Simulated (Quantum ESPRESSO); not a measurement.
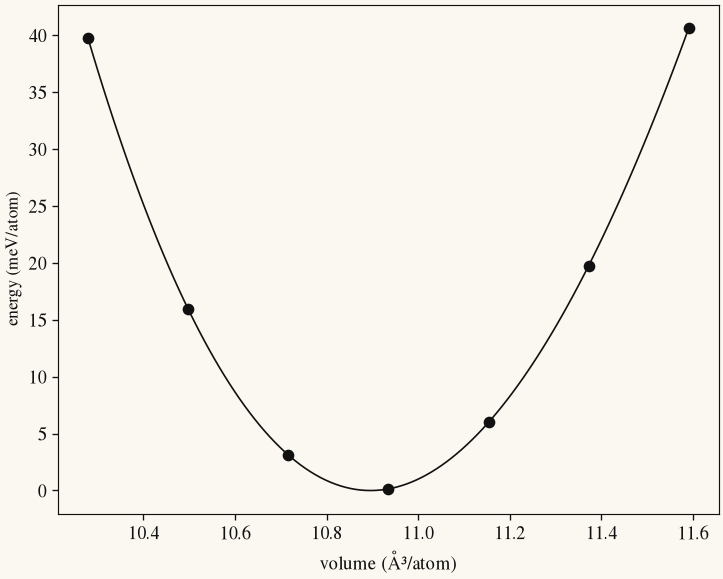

Plotted: energy against volume for TaN, space group P6_3/mmc (No. 194).

The given structure:
```
CELL_PARAMETERS angstrom
2.92177 0.00000 0.00000
-1.46088 2.53033 0.00000
0.00000 0.00000 5.91652
ATOMIC_POSITIONS crystal
Ta 0.00000 0.00000 0.50000
Ta 0.00000 0.00000 0.00000
N 0.33333 0.66667 0.25000
N 0.66667 0.33333 0.75000
```

How it was computed, with Quantum ESPRESSO 7.5: plane-wave DFT, no spin polarisation; energies at scaled volumes of the given cell, shape and fractions fixed, counted from the fit's minimum, third-order Birch-Murnaghan fit. Level: PBE.

```
       setting                    value
        k mesh                  10×10×5
   occupations              Fermi–Dirac
smearing width                  0.05 eV
    potentials  SSSP 1.3 efficiency PBE
   wave cutoff                 816.3 eV
density cutoff                  6531 eV
```

From this curve and the settings, what does the calculation give for the pressure at the same points?

The pressure falls from 21.49 GPa at volume 10.28 Å³/atom to −17.95 GPa at 11.59 Å³/atom, and changes sign near 10.89 Å³/atom.

| volume (Å³/atom) | pressure (GPa) |
| --- | --- |
| 10.28 | 21.49 |
| 10.50 | 13.02 |
| 10.72 | 5.42 |
| 10.94 | −1.41 |
| 11.15 | −7.53 |
| 11.37 | −13.02 |
| 11.59 | −17.95 |

Limits of the calculation: the atomic fractions, and in a volume scan the shape, are frozen while scaling, which makes layered, chain and framework solids too stiff.

Cost: the PBE equation of state behind this (4 atoms in its input) took 5.3 min on one thread of Intel Xeon Platinum 8488C (Sapphire Rapids). Command: `OMP_NUM_THREADS=1 pw.x -in pw.in > pw.out`. The host was shared, so the time is rough.
